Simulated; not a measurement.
# Ga (C2/c): notebook

The runs below take Ga through single point, equation of state, with r2SCAN.

Everything below comes from runs of the program. Logs are shortened: lines on timing, memory, paths and dates and some standing lists are left out, and cuts for length are marked.

### 1 Starting point

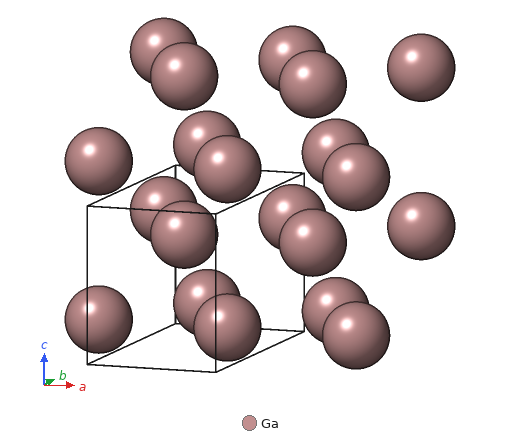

The structure, seen slightly off an axis (gallium pink).

This isn't the form of Ga at room conditions, which is orthorhombic.

### 2 Single point, r2SCAN, 17.43 Å³/atom (volume scaled by 0.94)

Input file input.yaml:

```yaml
crystal:
  lattice:
    - [1.3547675884, -3.9443034667, 0.0]
    - [1.3547675884, 3.9443034667, 0.0]
    - [-0.1150499344, 0.0, 3.261952624]
  atoms:
    - { symbol: Ga, position: [0.131, 0.869, 0.75] }
    - { symbol: Ga, position: [0.869, 0.131, 0.25] }
hamiltonian:
  xc: r2scan
  pseudopotentials: { kind: paw }
kpoints:
  mp_grid: { grid: [10, 10, 8] }
scf:
  occupations: { method: fermi_dirac, width: 0.05 }
output:
  forces: true
  stress: true
  eigenvalues: true
```

Potentials or basis: built-in PAW.

On the command line:

```bash
dft run input.yaml --threads 2 --pin off --max-ram 5632MiB --backend cpu --events-out ev --progress --plain --runs-dir out
```

The log of the run:

```text
Warning: RAYON_NUM_THREADS=2 ignored (pool sized by the plan → 2); use --threads N
Engine: dft, x86_64-unknown-linux-gnu
Pseudopotentials: kind: paw
Pseudopotential: Ga, paw, valence charge 13, recommended cutoff 500 eV (meta_gga), Ga.paw
Functional definition: r2SCAN
  parameter k0 = 0.174
  parameter k1 = 0.065
  parameter a1 = 4.9479
  exchange = r2scan_x(k0 = k0, k1 = k1, a1 = a1)
  correlation = r2scan_c
Crystal: 2 atoms, lattice volume = 34.861 Å³
Basis set: ecut = 500 eV, 889 PW (Γ), exchange–correlation on 128×128×96 points (64 copies of the dense FFT grid, shifted against one another)
Bands: 17, of which v1, the nominal top of the filled ones, is band 13 counted from 1 (12 counted from 0)
Symmetry: 4 space group operations
Space group: C2/c (ITA 15), of the structure as read, at distance tolerance 3.3e-5 Å
k-points: 227 of 800
Non-local potential: Ga, projectors of the file, l = 0: 2, l = 1: 2, l = 2: 3, l = 3: 1
PAW form: soft (Blöchl's): semilocal exchange-correlation on the pseudo side does not see the compensation charge
PAW frozen core: Ga, regenerated for the run's functional (the file was generated under x = pbe(κ = 0.804, μ = 0.2195149727645171), c = pbe(β = 0.06672455060314922))
PAW one-centre angular grid: Ga, 590 points (default); XC on 160 Gauss nodes
Initial density: superposition of atomic densities (neutral atoms: chi_scale 0, normalization atom), corrected by the library's trained network
Initial wavefunctions: pseudopotential atomic-orbital guess
Functional: x = r2scan, c = r2scan; τ floored in thin density (d = 2e-4 eV/Å³)
SCF iter   1: F=—  HF=-7580.338862 eV  |F-HF|=—  |Δ(HF+E_count)|=         —  Δρ=1.13e-2  dr2=1.87e-2  dr2_τ=1.96e-3  ethr=1.77e-3  ⟨swp⟩=5.1  Hψ=18256  notcnv=0
preconditioner: auto → Kerker (q_TF=auto, 2.598 Å⁻¹)  [metal: Δε(μ)=0.009 eV  Ē_g=18.500 eV  σ=0.050 eV  W_gap=0.04  n_scr=12 (ndim 8)  ℏωp=32.1 eV  f_vac=0.000  D(μ)=0.52/eV (n_scr^D=2)]
SCF iter   2: F=—  HF=-7580.359926 eV  |F-HF|=—  |Δ(HF+E_count)|=   2.11e-2  Δρ=3.18e-3  dr2=2.29e-3  dr2_τ=5.74e-5  ethr=7.18e-5  ⟨swp⟩=2.0  Hψ=9513  notcnv=0  defer=21
SCF iter   3: F=—  HF=-7580.360026 eV  |F-HF|=—  |Δ(HF+E_count)|=   9.92e-5  Δρ=2.62e-3  dr2=1.54e-3  dr2_τ=5.19e-6  ethr=8.80e-6  ⟨swp⟩=2.0  Hψ=6087  notcnv=0  defer=21
SCF iter   4: F=—  HF=-7580.360099 eV  |F-HF|=—  |Δ(HF+E_count)|=   7.33e-5  Δρ=8.68e-4  dr2=2.26e-4  dr2_τ=9.30e-7  ethr=5.92e-6  ⟨swp⟩=2.1  Hψ=4689  notcnv=0  defer=21
SCF iter   5: F=—  HF=-7580.360148 eV  |F-HF|=—  |Δ(HF+E_count)|=   4.94e-5  Δρ=2.46e-4  dr2=1.90e-5  dr2_τ=4.74e-8  ethr=8.70e-7  ⟨swp⟩=2.2  Hψ=4889  notcnv=0  defer=21
SCF iter   6: F=—  HF=-7580.360151 eV  |F-HF|=—  |Δ(HF+E_count)|=   3.00e-6  Δρ=2.95e-5  dr2=2.92e-7  dr2_τ=1.87e-9  ethr=7.30e-8  ⟨swp⟩=2.7  Hψ=6143  notcnv=0  defer=21
SCF iter   7: F=-7580.360151 eV  HF=-7580.360151 eV  |F-HF|=2.29e-9  |Δ(HF+E_count)|=   2.01e-7  Δρ=4.49e-6  dr2=8.47e-9  dr2_τ=6.18e-11  ethr=3.85e-10  ⟨swp⟩=5.4  Hψ=17694  notcnv=0
SCF 1 converged in 7 iterations: F = -7580.360151 eV  dr2 = 8.47e-9
SCF converged after 7 iterations
Free energy (F): -7580.360151 eV
Harris-Foulkes:  -7580.360151 eV  (|F-HF|=2.29e-9)
Internal energy: -7580.355901 eV  (E = F + TS)
E sigma→0 (E₀):  -7580.358026 eV
Entropy (-TS):   -0.004251 eV (-2.125 meV/atom)
Fermi energy:    10.675886 eV
--- Per-component energies (eV) ---
  E_band       = -62.179264
  E_kinetic    = 230.397288
  E_local      = -3503.942055  (includes V_loc(G=0)·N_el)
  E_nonlocal   = 848.995278
  E_hartree    = 1657.833411
  E_xc         = -125.796848
  E_vxc        = -120.864653  (∫ρ·V_xc dr)
  E_paw        = -4001.527781  (= ΣΔE_a)
  E_vpaw       = -839.088609  (= ΣTr[D̂ρ^β])
  E_aug_tail   = -0.000077  (compensation charges beyond the density's cutoff)
  E_vtau       = 6.658948  (kinetic-family band-sum trace: ∫τ·v_τ [+ j·A + Jᵃ·Aᵃ] dr)
  E_ewald      = -2685.008977
  E_core_change = -1.306140  (= ΣΔE_core)
  E_smearing   = -0.004251  (= −TS)
  E_closure    = -0.000000  (closes the sum)
  Σ components = -7580.360151   (vs F -7580.360151, Δ=0.00e0)
--- Forces (eV/Å), atoms counted from 1 ---
  atom   1  Ga     0.00000000    -0.23861742    -0.00000000
  atom   2  Ga     0.00000000     0.23861742     0.00000000
  max |Σ_I F_I| component: 2.78e-17 eV/Å
--- Stress (GPa, compression-positive) ---
        3.454893       0.000000       0.729907
        0.000000       2.817935      -0.000000
        0.729907      -0.000000       1.704705
  P = ⅓ Tr σ = 2.6592 GPa (26.592 kbar)
--- Band table (eV; the first three rows and the last of 227) ---
  k-point 0: bands = ["-5.1273", "-5.1254", "-5.0729", "-5.0531", "-4.7118", "-4.7091", "-4.6760", "-4.6734", "-4.6549", "-4.4939", "-1.6270", "8.1726", "9.3321", "12.3712", "16.6098", "21.4119", "21.9918"]
  k-point 1: bands = ["-5.1439", "-5.0935", "-5.0728", "-5.0228", "-4.7471", "-4.7436", "-4.6613", "-4.6433", "-4.6421", "-4.5251", "-1.3895", "8.4548", "8.8254", "11.2121", "18.8892", "20.2469", "20.3384"]
  k-point 2: bands = ["-5.1527", "-5.0770", "-5.0239", "-4.9563", "-4.7905", "-4.7864", "-4.6881", "-4.6118", "-4.6068", "-4.5975", "-0.6727", "6.7075", "9.2849", "11.1497", "17.3050", "17.7773", "22.1921"]
  k-point 226: bands = ["-5.0683", "-5.0683", "-4.9947", "-4.9947", "-4.7340", "-4.7340", "-4.6954", "-4.6954", "-4.6711", "-4.6711", "4.2835", "4.2835", "5.7250", "5.7250", "22.6904", "22.6904", "23.8491"]
```

Wall time 22 s (2 threads of Intel Xeon at 2.50GHz (Skylake/Cascade Lake), shared host); peak memory 0.54 GiB.

What came out:

```yaml
Free_energy: -7580.3602 eV
Pressure: 2.7 GPa
Largest_force: 0.239 eV/Å
Band_gap_on_the_k_mesh: none (metal or under the smearing width)
```

### 3 Single point, r2SCAN, 17.80 Å³/atom (volume scaled by 0.96)

input.yaml: that of step 2 with these lines changed.

```diff
@@ -2,5 +2,5 @@
   lattice:
-    - [1.3547675884, -3.9443034667, 0.0]
-    - [1.3547675884, 3.9443034667, 0.0]
-    - [-0.1150499344, 0.0, 3.261952624]
+    - [1.3643085195, -3.9720811669, 0.0]
+    - [1.3643085195, 3.9720811669, 0.0]
+    - [-0.1158601719, 0.0, 3.2849248782]
   atoms:
@@ -19 +19,5 @@
   eigenvalues: true
+  write_density: true
+  write_potential: true
+  elf: true
+  volumetric_format: npy
```

Potentials or basis: built-in PAW.

On the command line:

```bash
dft run input.yaml --threads 2 --pin off --max-ram 5632MiB --backend cpu --events-out ev --progress --plain --runs-dir out
```

Wall time 25 s (2 threads of Intel Xeon at 2.50GHz (Skylake/Cascade Lake), shared host); peak memory 0.55 GiB.

It converged, with:

```
Free energy            : -7580.3689 eV
Pressure               : 1.1 GPa
Largest force          : 0.231 eV/Å
Band gap on the k mesh : none (metal or under the smearing width)
```

### 4 Single point, r2SCAN, 18.17 Å³/atom (volume scaled by 0.98)

Input file input.yaml:

```yaml
crystal:
  lattice:
    - [1.3737178411, -3.9994756958, 0.0]
    - [1.3737178411, 3.9994756958, 0.0]
    - [-0.1166592328, 0.0, 3.3075802485]
  atoms:
    - { symbol: Ga, position: [0.131, 0.869, 0.75] }
    - { symbol: Ga, position: [0.869, 0.131, 0.25] }
hamiltonian:
  xc: r2scan
  pseudopotentials: { kind: paw }
kpoints:
  mp_grid: { grid: [10, 10, 8] }
scf:
  occupations: { method: fermi_dirac, width: 0.05 }
output:
  forces: true
  stress: true
  eigenvalues: true
```

On the command line:

```bash
dft run input.yaml --threads 2 --pin off --max-ram 5632MiB --backend cpu --events-out ev --progress --plain --runs-dir out
```

Run time: 26 s. Hardware: 2 threads of Intel Xeon at 2.50GHz (Skylake/Cascade Lake), shared host; peak memory 0.55 GiB.

The run converged. Its results:

```yaml
Free_energy: -7580.3709 eV
Pressure: -0.2 GPa
Largest_force: 0.224 eV/Å
Band_gap_on_the_k_mesh: none (metal or under the smearing width)
```

### 5 Single point, r2SCAN, 18.54 Å³/atom

input.yaml: that of step 4 with these lines changed.

```diff
@@ -2,5 +2,5 @@
   lattice:
-    - [1.3737178411, -3.9994756958, 0.0]
-    - [1.3737178411, 3.9994756958, 0.0]
-    - [-0.1166592328, 0.0, 3.3075802485]
+    - [1.383, -4.0265, 0.0]
+    - [1.383, 4.0265, 0.0]
+    - [-0.1174474948, 0.0, 3.3299294416]
   atoms:
@@ -19 +19,5 @@
   eigenvalues: true
+  write_density: true
+  write_potential: true
+  elf: true
+  volumetric_format: npy
```

On the command line:

```bash
dft run input.yaml --threads 2 --pin off --max-ram 5632MiB --backend cpu --events-out ev --progress --plain --runs-dir out
```

It took 32 s on 2 threads of Intel Xeon at 2.50GHz (Skylake/Cascade Lake), shared host; peak memory 0.56 GiB.

It converged, with:

```yaml
Free_energy: -7580.3670 eV
Pressure: -1.4 GPa
Largest_force: 0.217 eV/Å
Band_gap_on_the_k_mesh: none (metal or under the smearing width)
```

### 6 Single point, r2SCAN, 18.91 Å³/atom (volume scaled by 1.02)

Input file input.yaml:

```yaml
crystal:
  lattice:
    - [1.3921592073, -4.05316634, 0.0]
    - [1.3921592073, 4.05316634, 0.0]
    - [-0.1182253154, 0.0, 3.3519825971]
  atoms:
    - { symbol: Ga, position: [0.131, 0.869, 0.75] }
    - { symbol: Ga, position: [0.869, 0.131, 0.25] }
hamiltonian:
  xc: r2scan
  pseudopotentials: { kind: paw }
kpoints:
  mp_grid: { grid: [10, 10, 8] }
scf:
  occupations: { method: fermi_dirac, width: 0.05 }
output:
  forces: true
  stress: true
  eigenvalues: true
```

Potentials or basis: built-in PAW.

On the command line:

```bash
dft run input.yaml --threads 2 --pin off --max-ram 5632MiB --backend cpu --events-out ev --progress --plain --runs-dir out
```

Run time: 25 s. Hardware: 2 threads of Intel Xeon at 2.50GHz (Skylake/Cascade Lake), shared host; peak memory 0.56 GiB.

It converged, with:

| Item | Value |
| --- | --- |
| Free energy | -7580.3579 eV |
| Pressure | -2.5 GPa |
| Largest force | 0.209 eV/Å |
| Band gap on the k mesh | none (metal or under the smearing width) |

### 7 Single point, r2SCAN, 19.28 Å³/atom (volume scaled by 1.04)

input.yaml: that of step 6 with these lines changed.

```diff
@@ -2,5 +2,5 @@
   lattice:
-    - [1.3921592073, -4.05316634, 0.0]
-    - [1.3921592073, 4.05316634, 0.0]
-    - [-0.1182253154, 0.0, 3.3519825971]
+    - [1.4011994555, -4.0794863395, 0.0]
+    - [1.4011994555, 4.0794863395, 0.0]
+    - [-0.1189930338, 0.0, 3.3737493278]
   atoms:
```

On the command line:

```bash
dft run input.yaml --threads 2 --pin off --max-ram 5632MiB --backend cpu --events-out ev --progress --plain --runs-dir out
```

Wall time 24 s (2 threads of Intel Xeon at 2.50GHz (Skylake/Cascade Lake), shared host); peak memory 0.56 GiB.

It converged, with:

```
Free energy            : -7580.3443 eV
Pressure               : -3.4 GPa
Largest force          : 0.202 eV/Å
Band gap on the k mesh : none (metal or under the smearing width)
```

### 8 Single point, r2SCAN, 19.66 Å³/atom (volume scaled by 1.06)

input.yaml: that of step 7 with these lines changed.

```diff
@@ -2,5 +2,5 @@
   lattice:
-    - [1.4011994555, -4.0794863395, 0.0]
-    - [1.4011994555, 4.0794863395, 0.0]
-    - [-0.1189930338, 0.0, 3.3737493278]
+    - [1.4101245334, -4.1054710295, 0.0]
+    - [1.4101245334, 4.1054710295, 0.0]
+    - [-0.1197509717, 0.0, 3.3952387564]
   atoms:
```

On the command line:

```bash
dft run input.yaml --threads 2 --pin off --max-ram 5632MiB --backend cpu --events-out ev --progress --plain --runs-dir out
```

Wall time 24 s (2 threads of Intel Xeon at 2.50GHz (Skylake/Cascade Lake), shared host); peak memory 0.56 GiB.

The run converged. Its results:

* Free energy: -7580.3266 eV
* Pressure: -4.2 GPa
* Largest force: 0.193 eV/Å
* Band gap on the k mesh: none (metal or under the smearing width)

### 9 Equation of state, r2SCAN

Potentials or basis: built-in PAW.

No new run: the results of the series are fitted here.

Results:

```
Equilibrium volume                        : 18.11 Å³/atom
Bulk modulus at fixed shape and positions : 64 GPa
Pressure derivative of the bulk modulus   : 5.2
```

Energy against volume, from the lowest point:
```tsv
volume (Å³/atom)	energy (meV/atom)
17.431	5.38
17.801	1.02
18.172	0.00
18.543	1.94
18.914	6.49
19.285	13.33
19.656	22.18
```

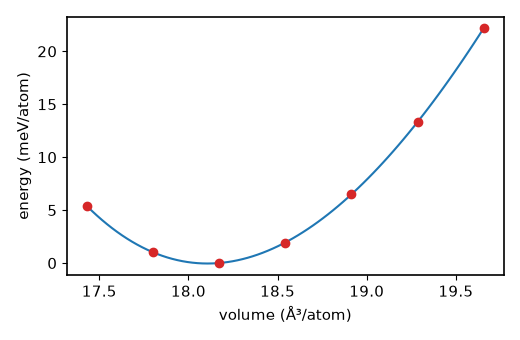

Energy against volume with the fitted curve.

Caveat: the cell was scaled at fixed shape and fractional positions, which overstates the stiffness of a crystal with free parameters, most of all of layers and chains; the PAW data sets were made with another functional, which shifts forces and pressure a little.
